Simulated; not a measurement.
Al₂Pt

```cif
data_structure
_symmetry_space_group_name_H-M 'P 1'
_symmetry_Int_Tables_number 1
_cell_length_a 3.8860
_cell_length_b 3.8860
_cell_length_c 6.5006
_cell_angle_alpha 89.997
_cell_angle_beta 89.997
_cell_angle_gamma 90.000
_cell_volume 98.17
loop_
_atom_site_label
_atom_site_type_symbol
_atom_site_fract_x
_atom_site_fract_y
_atom_site_fract_z
_atom_site_occupancy
Al1 Al 0.50003 0.99997 0.25000 1
Al2 Al 0.00003 0.49997 0.75000 1
Al3 Al 0.99997 0.50003 0.25000 1
Al4 Al 0.49997 0.00003 0.75000 1
Pt1 Pt 0.00000 0.00000 0.00000 1
Pt2 Pt 0.50000 0.50000 0.50000 1
```

Space group I4/mmm (the run itself found C2/m); changed on purpose from its base cell (band edges of the strained film's bulk); computed pressure about 7 GPa in this cell.

All numbers below come from DFT r2SCAN, scalar-relativistic, plane waves, PAW.

In a PAW calculation such maps are meaningful between the atoms, not at the nuclei.

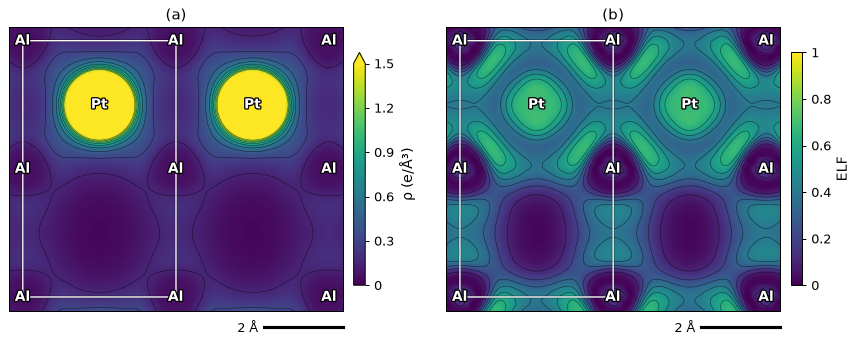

Figure 1. (a) valence charge density (pseudo); (b) ELF on the (010) plane of the conventional cell.

Question: What do the fields say about this system?

Answer:
- The section cuts through Al and Pt sites.
- Al–Pt (2.53 Å): ρ at the midpoint is about 0.46 e/Å³; the ELF is about 0.50 at the midpoint.
- Between the atoms the lowest density in this plane is 0.03 e/Å³.
- The features right at Pt lie inside the PAW spheres, where the map follows smoothed inner orbitals and isn't to be read closely.

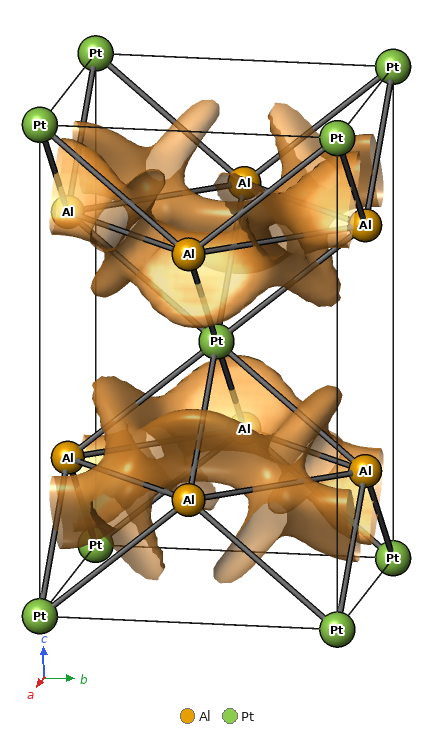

Figure 2. Isosurface of the electron localisation function at 0.55 (orange), seen slightly off an axis. Only the valence region is drawn (cores and ρ < 0.01 e/Å³ removed). Sticks mark near contacts.

Question: Where are the electrons localised?

Answer: At this value the surface marks out sheets that run through the cell in two directions, counted in one cell of 6 atoms. Any copies at cell faces, edges or corners count once.


 Al–Al (2.75 Å): the ELF peaks at about 0.60 between the atoms.

Question: Does the calculation give a band gap?

Answer: It is gapless in this calculation (a metal or semimetal).

Cost: the r2SCAN single point behind this (3 atoms in its input) took 3.4 s (wall time) on 4 threads of Intel Xeon 6975P-C (Granite Rapids), with a peak memory of 0.65 GiB. The command was `dft run input.yaml --threads 4 --pin off --max-ram 10240MiB --backend cpu --events-out ev --progress --plain --runs-dir out`. The host was shared with other jobs. The program was a development build.
